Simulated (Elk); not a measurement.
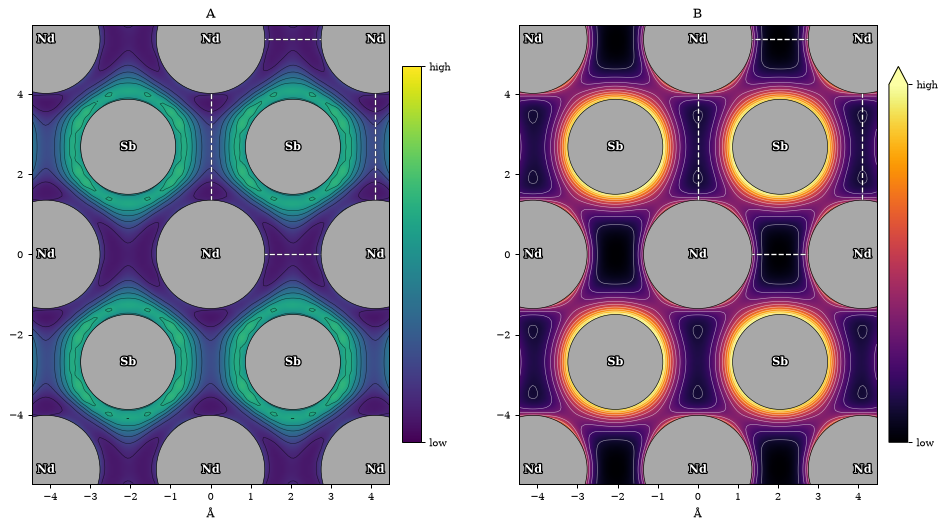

NdSb: 2 fields on the (101) plane of the conventional cell, with unlabelled colour scales. Grey discs cover the atomic cores.

Space group P4/mmm; a structure from a database of computed crystals, not necessarily the ambient phase; the SCF solution may not be the lowest one; no Hubbard U on the f states and no spin–orbit coupling; spin-polarised.

Level of theory: Elk 11.2.3 (patched build), DFT, PBE, all-electron APW+lo, Dirac cores, scalar-relativistic bands.

```
CELL_PARAMETERS angstrom
4.10948 0.00000 0.00000
0.00000 4.10948 0.00000
0.00000 0.00000 3.45081
ATOMIC_POSITIONS crystal
Nd 0.00000 0.00000 0.00000
Sb 0.50000 0.50000 0.50000
```

### Which field does each panel show? The fields are: electron density and electron localisation function.

Panel A: electron localisation function. Panel B: electron density. From the grid: Nd–Sb (3.38 Å): the density is about 0.16 e/Å³ at the midpoint; the ELF peaks at about 0.60 in the valence shell of Sb, 1.4 Å from its nucleus, and drops to about 0.15 between the two atoms.

Time and hardware: the Elk run behind this (2 atoms in its input) took 9.8 min of wall time on one thread of Intel Xeon Platinum 8375C (Ice Lake). The command was `OMP_NUM_THREADS=1 elk`. The host was shared, so the time is rough.
